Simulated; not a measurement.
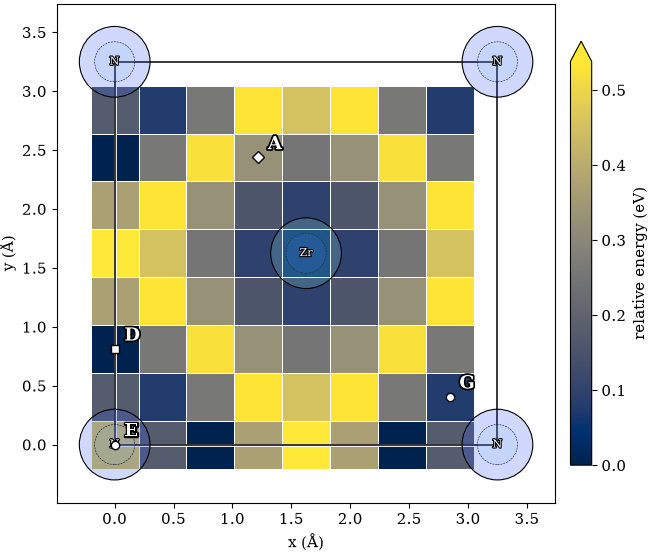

S on a ZrN(100) slab cut from the Fm-3m phase, its upper half relaxed before the scan (6 atoms of substrate and one adsorbate in a 1 × 1 cell). S is moved over the surface cell; relaxed at each place: the height of the adsorbate's atoms; substrate rigid; the origin of the map has the adsorbate above N6. Places are given modulo a cell vector. The map is drawn in real space over the plane of the surface. The scan uses an 8 × 8 grid; 15 points were computed and 49 follow by symmetry. All energies are given in eV relative to the lowest grid point. With one adsorbate in each 1 × 1 cell, its nearest image is 3.2 Å away, so neighbouring adsorbates interact. Computed with DFT PBE, scalar-relativistic, plane waves, PAW. Settings: cutoff 420 eV, k-mesh 8×8×1, gaussian smearing 0.1 eV, no spin polarisation.

The picture shows one coloured cell a grid point, labelled circles for the atoms of the top layer and small ones for the second layer, the outline of one cell of the plane, one colour for all values above the top of the scale, lettered points.

Is G the lowest point of the computed grid?

Answer. No. G lies 0.079 eV above the lowest grid point, which is at (0/8, 2/8) of the cell vectors [nearest 1 N at 1.82 Å].

What kind of point is each of A, D, E, G: minimum, saddle, maximum or slope?

Answer. A: on a slope; D: minimum; E: maximum; G: saddle point. (In these two coordinates alone; a stationary point may lie a little off the grid point.)

Rank the lettered points by energy, lowest first.

Answer. D (0.000 eV), G (0.079 eV), A (0.328 eV), E (0.443 eV).

PAW datasets: the set soft_1.

Run time: the run behind this (7 atoms in its input) needed 8.7 min of wall time on 2 threads of AMD EPYC 7R43 (Zen 3). Launch command: `dft run input.yaml --threads 2 --pin off --max-ram 6144MiB --backend cpu --events-out ev --progress --plain --runs-dir out`. The host was shared, and the program was a development build.
